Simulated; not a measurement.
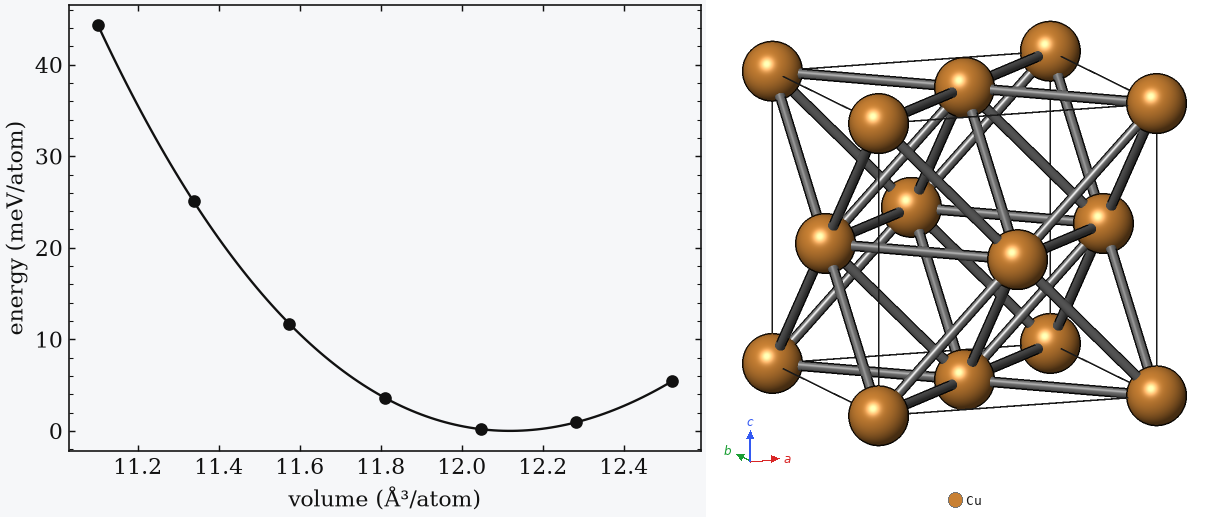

Plotted: energy against volume for Cu, space group Fm-3m (No. 225). The conventional cell is drawn beside the plot.

Structure:
```xyz
1
Lattice="0.0000 1.8075 1.8075 1.8075 0.0000 1.8075 1.8075 1.8075 0.0000" Properties=species:S:1:pos:R:3 pbc="T T T"
Cu    0.0000    0.0000    0.0000
```

How it was computed, with an electronic-structure code: plane-wave DFT, no spin polarisation; energies at scaled volumes of the given cell, shape and fractions fixed, counted from the fit's minimum, third-order Birch-Murnaghan fit. Level: rPW86-PBE with rVV10.

- k mesh: 13×13×13
- occupations: Fermi–Dirac
- smearing width: 0.05 eV
- potentials: built-in PAW
- wave cutoff: 420 eV
- density cutoff: 2100 eV

From this curve and the settings, what does the calculation give for the pressure at the same points?

The pressure falls from 15.22 GPa at volume 11.10 Å³/atom to −4.20 GPa at 12.52 Å³/atom, and changes sign near 12.12 Å³/atom.

| volume (Å³/atom) | pressure (GPa) |
| --- | --- |
| 11.10 | 15.22 |
| 11.34 | 10.99 |
| 11.57 | 7.21 |
| 11.81 | 3.85 |
| 12.05 | 0.85 |
| 12.28 | −1.82 |
| 12.52 | −4.20 |

Keep in mind: the functional was run on potentials made for another functional.

The run behind this needed 5.8 s on 2 threads of Intel Xeon 6975P-C (Granite Rapids). The host was shared, and the program was a development build.
